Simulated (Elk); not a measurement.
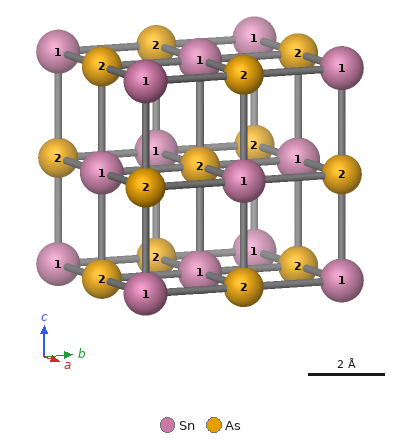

The structure (ball-and-stick view of the cell 4 times as large as that of the calculation, set on its symmetry axes, seen slightly off an axis; atoms are numbered from 1 in the order of the input).

## SnAs: density-of-states calculation

The run: density-of-states calculation of SnAs (Fm-3m, 2 atoms in the cell). Method and program: DFT, LDA (Perdew-Wang), all-electron APW+lo, Dirac cores, scalar-relativistic bands, no spin polarisation (Elk 11.2.3 (patched build)).

The structure derives from an entry of the Crystallography Open Database.

Standard output:
```
┌─────────────────────────────────┐
│ Elk code version 11.2.3 started │
└─────────────────────────────────┘

┌──────────────────┐
│ Current task : 0 │
└──────────────────┘

Warning(gndstate): core states of species 2 leak from the muffin-tin :   0.1139114082E-03

┌───────────────────┐
│ Current task : 10 │
└───────────────────┘

Info(writedos):
 Total density of states written to TDOS.OUT

 Partial density of states written to PDOS_Sss_Aaaaa.OUT
 for all species and atoms

 Spin-quantisation axis :    0.000000000       0.000000000       1.000000000

 Eigenvalues of a random matrix symmetrised with the site
 symmetries in the Yₗₘ basis written to ELMIREP.OUT for all
 species and atoms. Degenerate eigenvalues correspond to
 irreducible representations of each site symmetry group

 Interstitial density of states written to IDOS.OUT

 Fermi energy is at zero in plots

 DOS units are states/Hartree/unit cell

┌──────────────────┐
│ Elk code stopped │
└──────────────────┘
```

INFO.OUT (set-up, first and last loops):
```
┌─────────────────────────┐
│ Elk code version 11.2.3 │
└─────────────────────────┘

All units are atomic (Hartree, Bohr, etc.)

┌─────────────────────────────────────────────────┐
│ Ground-state run starting from atomic densities │
└─────────────────────────────────────────────────┘

Lattice vectors :
   0.000000000       5.367767057       5.367767057
   5.367767057       0.000000000       5.367767057
   5.367767057       5.367767057       0.000000000

Reciprocal lattice vectors :
 -0.5852699307      0.5852699307      0.5852699307
  0.5852699307     -0.5852699307      0.5852699307
  0.5852699307      0.5852699307     -0.5852699307

Unit cell volume      :    309.3221197
Brillouin zone volume :   0.8019155361

Muffin-tin inner radius fraction :   0.1000000000E-01

Nuclei treated as point charges

Species : 1 (Sn)
 parameters loaded from : Sn.in
 name : tin
 nuclear charge    :   -50.00000000
 electronic charge :    50.00000000
 atomic mass :    216395.0922
 muffin-tin radius :    2.650000000
 number of radial points in muffin-tin :    897
 inner part over the whole radius :   0.9765254920E-02
 number on inner part of muffin-tin    :    645
 approximate nuclear radius :   0.8828114845E-04
 number of mesh points to nuclear radius :    336
 atomic positions (lattice), magnetic fields (Cartesian) :
  1 :   0.00000000  0.00000000  0.00000000    0.00000000  0.00000000  0.00000000

Species : 2 (As)
 parameters loaded from : As.in
 name : arsenic
 nuclear charge    :   -33.00000000
 electronic charge :    33.00000000
 atomic mass :    136573.7220
 muffin-tin radius :    2.440000000
 number of radial points in muffin-tin :    749
 inner part over the whole radius :   0.9382981839E-02
 number on inner part of muffin-tin    :    533
 approximate nuclear radius :   0.7712558785E-04
 number of mesh points to nuclear radius :    270
 atomic positions (lattice), magnetic fields (Cartesian) :
  1 :   0.50000000  0.50000000  0.50000000    0.00000000  0.00000000  0.00000000

Total number of atoms per unit cell :    2
Total muffin-tin volume :    138.8014654
 ratio of muffin-tin to unit cell volume :   0.4487279008

Spin treatment :
 spin-unpolarised

Number of Bravais lattice symmetries :   48
Number of crystal symmetries         :   48
Crystal has inversion symmetry
Real symmetric eigensolver will be used

k-point grid :      8     8     8
k-point offset :    0.000000000       0.000000000       0.000000000
k-point set is reduced with full crystal symmetry group
Total number of k-points :       29

Muffin-tin radius times maximum |G+k| :    7.000000000
 using average radius
Maximum |G+k| for APW functions       :    2.750491159
Maximum (1/2)|G+k|²                   :    3.782600808
Maximum |G| for potential and density :    12.00000000
Constant for pseudocharge density :    8
 order of it for each species :   15  15
 order of it for pair densities of each species (exact exchange by exxq0 0: 15) :   11   9
Radial integration step length :    4

G-vector grid sizes :     30    30    30
Number of G-vectors :     9185

Maximum angular momentum used for
 APW functions            :    8
 outer part of muffin-tin :    6
 inner part of muffin-tin :    3

Total nuclear charge    :   -83.00000000
Total core charge       :    48.00000000
Total valence charge    :    35.00000000
Total excess charge     :    0.000000000
Total electronic charge :    83.00000000

Effective Wigner radius, rₛ :   0.9617925867

Number of empty states         :     20
Total number of valence states :     38
Total number of core states    :     48

Third-order local-orbitals added for an l without core states : T
Total number of local-orbitals :     37

Exchange-correlation functional :      3     0     0
 Perdew-Wang/Ceperley-Alder, Phys. Rev. B 45, 13244 (1992)
 gradient requirement :    0
 local density approximation (LDA)

Smearing type :    3
 Fermi-Dirac
Smearing width :   0.3000000000E-02
Effective electronic temperature (K) :    947.3250744

Mixing type :    3
 Broyden mixing, J. Phys. A: Math. Gen. 17, L317 (1984)

Kohn-Sham potential initialised from atomic data

┌──────────────────────────────┐
│ Self-consistent loop started │
└──────────────────────────────┘

┌─────────────────┐
│ Loop number : 1 │
└─────────────────┘

Energies :
 Fermi                       :     0.12198638353894
 sum of occupied eigenvalues :     -5037.2351850583
 electron kinetic            :      8803.6840847365
 core electron kinetic       :      8384.4065382732
 Coulomb                     :     -16995.188012513
 Coulomb potential           :     -13515.913074357
 nuclear-nuclear             :     -933.87009384551
 electron-nuclear            :     -18626.729783103
 Hartree                     :      2565.4118644355
 Madelung                    :     -10237.231475335
 xc potential                :     -325.00619543776
 exchange                    :     -232.96183611657
 correlation                 :     -7.7660470899639
 electron entropic           :    -0.72475072797456E-03
 total energy                :     -8432.2325357341

Charges :
 core                        :    48.00000000
 valence                     :    35.00000000
 interstitial                :    3.117412021
 muffin-tins (core leakage)
  species : 1 (Sn)
   atom 1                    :    48.13729824     (  0.5136607423E-04)
  species : 2 (As)
   atom 1                    :    31.74528973     (  0.1158780431E-03)
 total in muffin-tins        :    79.88258798
 total calculated charge     :    82.99970299
 total charge                :    83.00000000
 error                       :   0.2970082652E-03

┌─────────────────┐
│ Loop number : 2 │
└─────────────────┘

Energies :
 Fermi                       :     0.12300569007479
 sum of occupied eigenvalues :     -5037.1798268409
 electron kinetic            :      8803.4965954298
 core electron kinetic       :      8384.2926419779
 Coulomb                     :     -16995.220304792
 Coulomb potential           :     -13515.903181582
 nuclear-nuclear             :     -933.87009384551
 electron-nuclear            :     -18626.802773801
 Hartree                     :      2565.4525628542
 Madelung                    :     -10237.268714001
 xc potential                :     -324.77324068860
 exchange                    :     -232.96303000458
 correlation                 :     -7.7660635225546
 electron entropic           :    -0.72544458544656E-03
 total energy                :     -8432.4535283340

Charges :
 core                        :    48.00000000
 valence                     :    35.00000000
 interstitial                :    3.117983938
 muffin-tins (core leakage)
  species : 1 (Sn)
   atom 1                    :    48.13988898     (  0.5132576343E-04)
  species : 2 (As)
   atom 1                    :    31.74212708     (  0.1158839259E-03)
 total in muffin-tins        :    79.88201606
 total calculated charge     :    82.99970315
 total charge                :    83.00000000
 error                       :   0.2968516540E-03

RMS change in Kohn-Sham potential (target) :   0.8057446989E-01 (  0.1000000000E-05)
Absolute change in total energy (target)   :   0.2209925999     (  0.1000000000E-04)

[... loops left out ...]

┌──────────────────┐
│ Loop number : 16 │
└──────────────────┘

Energies :
 Fermi                       :     0.24008582305822
 sum of occupied eigenvalues :     -5028.9531643256
 electron kinetic            :      8805.6933574424
 core electron kinetic       :      8384.9595560786
 Coulomb                     :     -16996.739965401
 Coulomb potential           :     -13515.445271998
 nuclear-nuclear             :     -933.87009384551
 electron-nuclear            :     -18630.244435669
 Hartree                     :      2567.3745641139
 Madelung                    :     -10239.017329402
 xc potential                :     -319.20124977032
 exchange                    :     -233.02489579244
 correlation                 :     -7.7670421373120
 electron entropic           :    -0.82203712607727E-03
 total energy                :     -8431.8393679250

Charges :
 core                        :    48.00000000
 valence                     :    35.00000000
 interstitial                :    3.143353423
 muffin-tins (core leakage)
  species : 1 (Sn)
   atom 1                    :    48.26145337     (  0.4939739591E-04)
  species : 2 (As)
   atom 1                    :    31.59519321     (  0.1139114078E-03)
 total in muffin-tins        :    79.85664658
 total calculated charge     :    82.99971523
 total charge                :    83.00000000
 error                       :   0.2847678865E-03

RMS change in Kohn-Sham potential (target) :   0.1032163028E-07 (  0.1000000000E-05)
Absolute change in total energy (target)   :   0.1341726602E-05 (  0.1000000000E-04)

Convergence targets achieved

┌──────────────────┐
│ Loop number : 17 │
└──────────────────┘

Energies :
 Fermi                       :     0.24008582288276
 sum of occupied eigenvalues :     -5028.9531643770
 electron kinetic            :      8805.6933575272
 core electron kinetic       :      8384.9595561511
 Coulomb                     :     -16996.739965407
 Coulomb potential           :     -13515.445272023
 nuclear-nuclear             :     -933.87009384551
 electron-nuclear            :     -18630.244435675
 Hartree                     :      2567.3745641135
 Madelung                    :     -10239.017329395
 xc potential                :     -319.20124988105
 exchange                    :     -233.02489579269
 correlation                 :     -7.7670421373210
 electron entropic           :    -0.82203712390638E-03
 total energy                :     -8431.8393678467

Charges :
 core                        :    48.00000000
 valence                     :    35.00000000
 interstitial                :    3.143353425
 muffin-tins (core leakage)
  species : 1 (Sn)
   atom 1                    :    48.26145337     (  0.4939739658E-04)
  species : 2 (As)
   atom 1                    :    31.59519321     (  0.1139114082E-03)
 total in muffin-tins        :    79.85664658
 total calculated charge     :    82.99971523
 total charge                :    83.00000000
 error                       :   0.2847678869E-03

┌──────────────────────────────┐
│ Self-consistent loop stopped │
└──────────────────────────────┘

Warning : core states of species 2 leak from the muffin-tin :   0.1139114082E-03

Wrote STATE.OUT
```

File LINENGY.OUT:
```
Species : 1 (Sn), atom : 1
 APW functions :
  l = 0, energy derivative = 0 :   0.1500000000
  l = 1, energy derivative = 0 :   0.1500000000
  l = 2, energy derivative = 0 :   0.1500000000
  l = 3, energy derivative = 0 :   0.1500000000
  l = 4, energy derivative = 0 :   0.1500000000
  l = 5, energy derivative = 0 :   0.1500000000
  l = 6, energy derivative = 0 :   0.1500000000
  l = 7, energy derivative = 0 :   0.1500000000
  l = 8, energy derivative = 0 :   0.1500000000
 local-orbital functions :
  l.o. = 1, l = 0, energy derivative = 0 :   0.1500000000
  l.o. = 1, l = 0, energy derivative = 1 :   0.1500000000
  l.o. = 2, l = 1, energy derivative = 0 :   0.1500000000
  l.o. = 2, l = 1, energy derivative = 1 :   0.1500000000
  l.o. = 3, l = 2, energy derivative = 0 :   0.1500000000
  l.o. = 3, l = 2, energy derivative = 1 :   0.1500000000
  l.o. = 4, l = 1, energy derivative = 0 :   0.1500000000
  l.o. = 4, l = 1, energy derivative = 0 :   -2.879390314
  l.o. = 5, l = 2, energy derivative = 0 :   0.1500000000
  l.o. = 5, l = 2, energy derivative = 0 :  -0.5421618166

Species : 2 (As), atom : 1
 APW functions :
  l = 0, energy derivative = 0 :   0.1500000000
  l = 1, energy derivative = 0 :   0.1500000000
  l = 2, energy derivative = 0 :   0.1500000000
  l = 3, energy derivative = 0 :   0.1500000000
  l = 4, energy derivative = 0 :   0.1500000000
  l = 5, energy derivative = 0 :   0.1500000000
  l = 6, energy derivative = 0 :   0.1500000000
  l = 7, energy derivative = 0 :   0.1500000000
  l = 8, energy derivative = 0 :   0.1500000000
 local-orbital functions :
  l.o. = 1, l = 0, energy derivative = 0 :   0.1500000000
  l.o. = 1, l = 0, energy derivative = 1 :   0.1500000000
  l.o. = 2, l = 1, energy derivative = 0 :   0.1500000000
  l.o. = 2, l = 1, energy derivative = 1 :   0.1500000000
  l.o. = 3, l = 2, energy derivative = 0 :   0.1500000000
  l.o. = 3, l = 2, energy derivative = 1 :   0.1500000000
  l.o. = 4, l = 2, energy derivative = 0 :   0.1500000000
  l.o. = 4, l = 2, energy derivative = 0 :   -1.063626346
  l.o. = 5, l = 0, energy derivative = 0 :   0.1500000000
  l.o. = 5, l = 0, energy derivative = 0 :   0.3283590694E-01
  l.o. = 6, l = 2, energy derivative = 0 :   0.1500000000
  l.o. = 6, l = 2, energy derivative = 1 :   0.1500000000
  l.o. = 6, l = 2, energy derivative = 2 :   0.1500000000
```

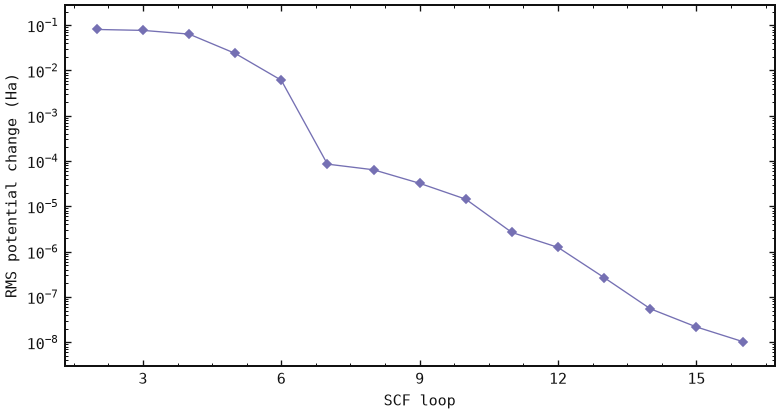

Convergence of the self-consistent field: RMS potential change against the SCF loop. The residual falls at every step.

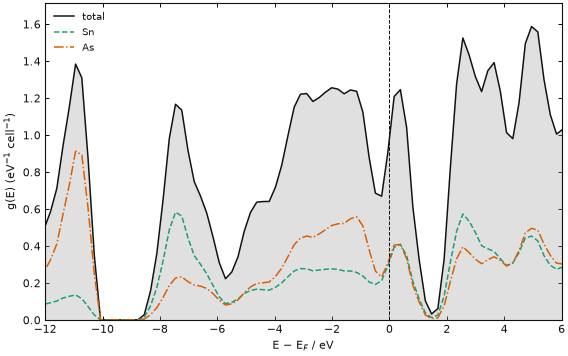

Density of states (resolved by atom and angular momentum inside the muffin-tin spheres), with energies from the Fermi level.

This output came from the following input.

The input (elk.in):
```
tasks
  0
  10

xctype
  3

rgkmax
  7.0

gmaxvr
  12.0

lmaxapw
  8

lmaxo
  6

lmaxi
  3

nrmtscf
  1.5

nempty
  10

epspot
  1e-06

epsengy
  1e-05

maxscl
  120

lradstp
  4

swidth
  0.003

sppath
  './'

avec
  0.00000000000 5.36776705700 5.36776705700
  5.36776705700 0.00000000000 5.36776705700
  5.36776705700 5.36776705700 0.00000000000

atoms
  2
  'Sn.in'
  1
  0.000000000000 0.000000000000 0.000000000000   0.000 0.000 0.000
  'As.in'
  1
  0.500000000000 0.500000000000 0.500000000000   0.000 0.000 0.000

ngridk
  8 8 8

wplot
  150 100 1
  -0.45 0.75
```

Species file Sn.in:
```
 'Sn'                                       : spsymb
 'tin'                                      : spname
  -50.0000                                  : spzn
   216395.0922                              : spmass
  0.282843E-06    2.6500    49.2770    600    : rminsp, rmt, rmaxsp, nrmt
  17                                        : nstsp
   1   0   1   2.00000  T                   : nsp, lsp, ksp, occsp, spcore
   2   0   1   2.00000  T
   2   1   1   2.00000  T
   2   1   2   4.00000  T
   3   0   1   2.00000  T
   3   1   1   2.00000  T
   3   1   2   4.00000  T
   3   2   2   4.00000  T
   3   2   3   6.00000  T
   4   0   1   2.00000  T
   4   1   1   2.00000  F
   4   1   2   4.00000  F
   4   2   2   4.00000  F
   4   2   3   6.00000  F
   5   0   1   2.00000  F
   5   1   1   1.00000  F
   5   1   2   1.00000  F
   1                                        : apword
    0.1500   0  F                           : apwe0, apwdm, apwve
   0                                        : nlx
   5                                        : nlorb
   0   2                                    : lorbl, lorbord
    0.1500   0  F                           : lorbe0, lorbdm, lorbve
    0.1500   1  F
   1   2                                    : lorbl, lorbord
    0.1500   0  F                           : lorbe0, lorbdm, lorbve
    0.1500   1  F
   2   2                                    : lorbl, lorbord
    0.1500   0  F                           : lorbe0, lorbdm, lorbve
    0.1500   1  F
   1   2                                    : lorbl, lorbord
    0.1500   0  F                           : lorbe0, lorbdm, lorbve
   -3.1993   0  T
   2   2                                    : lorbl, lorbord
    0.1500   0  F                           : lorbe0, lorbdm, lorbve
   -0.9327   0  T
```

Species file As.in:
```
 'As'                                       : spsymb
 'arsenic'                                  : spname
  -33.0000                                  : spzn
   136573.7220                              : spmass
  0.348155E-06    2.4400    44.7786    500    : rminsp, rmt, rmaxsp, nrmt
  12                                        : nstsp
   1   0   1   2.00000  T                   : nsp, lsp, ksp, occsp, spcore
   2   0   1   2.00000  T
   2   1   1   2.00000  T
   2   1   2   4.00000  T
   3   0   1   2.00000  T
   3   1   1   2.00000  T
   3   1   2   4.00000  T
   3   2   2   4.00000  F
   3   2   3   6.00000  F
   4   0   1   2.00000  F
   4   1   1   1.00000  F
   4   1   2   2.00000  F
   1                                        : apword
    0.1500   0  F                           : apwe0, apwdm, apwve
   0                                        : nlx
   5                                        : nlorb
   0   2                                    : lorbl, lorbord
    0.1500   0  F                           : lorbe0, lorbdm, lorbve
    0.1500   1  F
   1   2                                    : lorbl, lorbord
    0.1500   0  F                           : lorbe0, lorbdm, lorbve
    0.1500   1  F
   2   2                                    : lorbl, lorbord
    0.1500   0  F                           : lorbe0, lorbdm, lorbve
    0.1500   1  F
   2   2                                    : lorbl, lorbord
    0.1500   0  F                           : lorbe0, lorbdm, lorbve
   -1.4917   0  T
   0   2                                    : lorbl, lorbord
    0.1500   0  F                           : lorbe0, lorbdm, lorbve
   -0.5401   0  T
```

Launch command:
```bash
OMP_NUM_THREADS=1 elk
```

Summary:

- outcome: converged
- space group (tolerance 0.01 Å): Fm-3m (225)
- total energy: −8431.839368 hartree
- Fermi energy: 0.240086 hartree
- hardware: 1 thread of Intel Xeon (Granite Rapids), 64 GiB of memory available, shared host
- wall time: 12 s
- peak memory: 0.06 GiB

The program warns: core states of species 2 leak from the muffin-tin.
